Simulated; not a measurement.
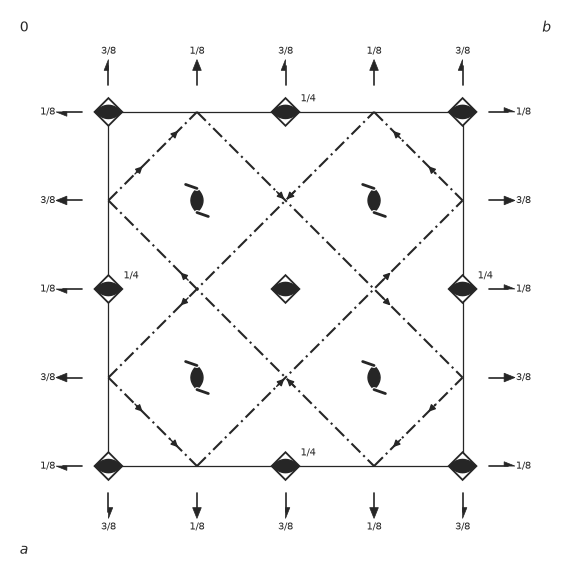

Symmetry elements of a space group, projected down c, computed from the operations of a computed or model structure of composition MgSiP2.

Symbols follow the International Tables: origin at the upper left, the third axis towards the viewer; heavy, dashed, dotted, dash-dotted and dash-dot-dot lines are mirror, in-plane glide, out-of-plane glide, diagonal (n; with arrows d) and double (e) glide planes seen edge on; arrows at the rim are 2 (full head) and 2₁ (half head) axes in the plane; the corner sign is a plane parallel to the page; fractions are heights. Handed screw axes carry their printed symbol instead of tails.

Q: Identify the space group.

A: I-42d (No. 122); body-centred tetragonal, point group -42m, 16 general positions a cell.

Q: List the elements shown.

A: −4 axes along c at (0, 0; inversion point at height 0), (0, 1/2; inversion point at height 1/4), (1/2, 0; inversion point at height 1/4), (1/2, 1/2; inversion point at height 0); 2₁ axes along c at (1/4, 1/4), (1/4, 3/4), (3/4, 1/4), (3/4, 3/4); d glide planes holding c and [1 1 0] or [−1 1 0]; 2 axes along a at height 1/8; 2 axes along b at height 3/8; 2₁ axes along a at height 3/8; 2₁ axes along b at height 1/8. Heights repeat every half period; positions are (a, b) fractions, modulo 1.

Q: Write the general positions (in any order).

A: For each centring vector (0, 0, 0), (1/2, 1/2, 1/2):
x, y, z; y, −x, −z; −x, −y, z; −y, x, −z; x, −y+1/2, −z+1/4; y, x+1/2, z+1/4; −x, y+1/2, −z+1/4; −y, −x+1/2, z+1/4

Time and hardware: the calculation behind this (8 atoms in its input) took 18 s of wall time on 2 threads of Arm Neoverse V2, with a peak memory of 0.84 GiB. Launch command: `dft run input.yaml --threads 2 --pin off --max-ram 5120MiB --backend cpu --events-out ev --progress --plain --runs-dir out`. The host was shared with other jobs. The program was a development build.
